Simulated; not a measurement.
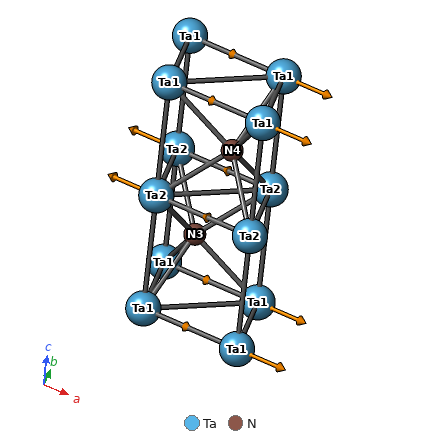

The system is TaN (P6_3/mmc, No. 194; 4 atoms in the cell); the picture shows the reference structure; orange arrows give the pattern of the mode. The energy is mapped over a normal mode and a strain (zone-centre modes of the 4-atom cell of this scan) (x along [1 0 0], y along [1 2 0], z along [0 0 1] of the conventional cell). The first coordinate is: amplitude of mode 4 (142 cm⁻¹), largest displacement in the unstrained cell; the second: equal normal strain along x and y. Nothing is relaxed (the pattern is fixed in fractional coordinates). Grid: 7 × 7 points; 28 points were computed and 21 follow by symmetry. Points are written as (first, second). Energies: eV per cell, counted from the lowest grid point. The calculation used an electronic-structure code, DFT PBE, scalar-relativistic, plane waves, PAW. Settings: cutoff 520 eV, k-mesh 15×15×8 in the order of the run's cell vectors, gaussian smearing 0.15 eV, no spin polarisation.

Its coordinates:

```
CELL_PARAMETERS angstrom
2.91690 0.00000 0.00000
-1.45845 2.52611 0.00000
0.00000 0.00000 5.91423
ATOMIC_POSITIONS crystal
Ta 0.00000 0.00000 0.00000
Ta 0.00000 0.00000 0.50000
N 0.33333 0.66667 0.25000
N 0.66667 0.33333 0.75000
```

Range: amplitude of mode 4 (142 cm⁻¹), largest displacement in the unstrained cell from −0.15 to 0.15 Å; equal normal strain along x and y from −4.00 to 4.00 %.

**Predict the map.**

The lowest grid point is at (0.00 Å, 0.00 %). It is the only kind of minimum in the scanned range. The highest grid point, (−0.15 Å, −4.00 %), lies 0.727 eV above the lowest.

```tsv
second ↓, first →	−0.15	−0.10	−0.05	0.00	0.05	0.10	0.15
4.00	0.546	0.415	0.335	0.307	0.335	0.415	0.546
2.67	0.399	0.258	0.171	0.141	0.171	0.258	0.399
1.33	0.312	0.160	0.067	0.036	0.067	0.160	0.312
0.00	0.293	0.132	0.033	0.000	0.033	0.132	0.293
−1.33	0.350	0.180	0.076	0.041	0.076	0.180	0.350
−2.67	0.492	0.314	0.205	0.168	0.205	0.314	0.492
−4.00	0.727	0.541	0.427	0.389	0.427	0.541	0.727
```

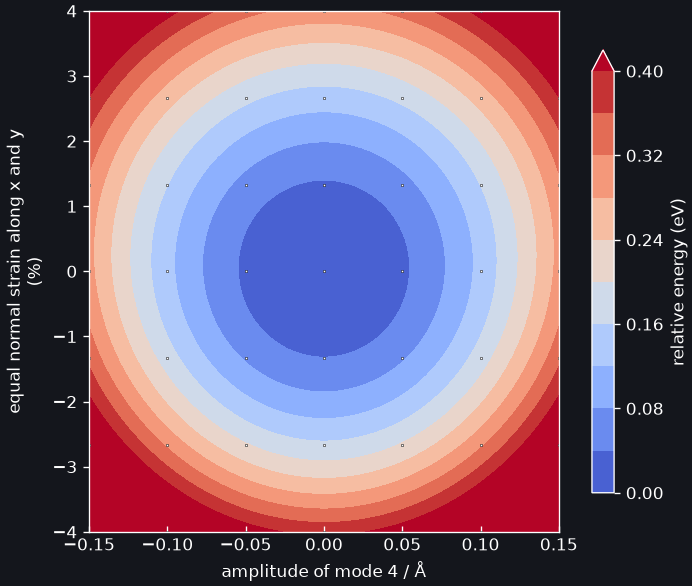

Drawn: filled contours, dots at the grid points, one colour for all values above the top of the scale. Between grid points the surface is interpolated.

The whole map (28 points run) took 12 min on 2 threads of Arm Neoverse N1 (shared host).

PAW datasets: the set soft_1.
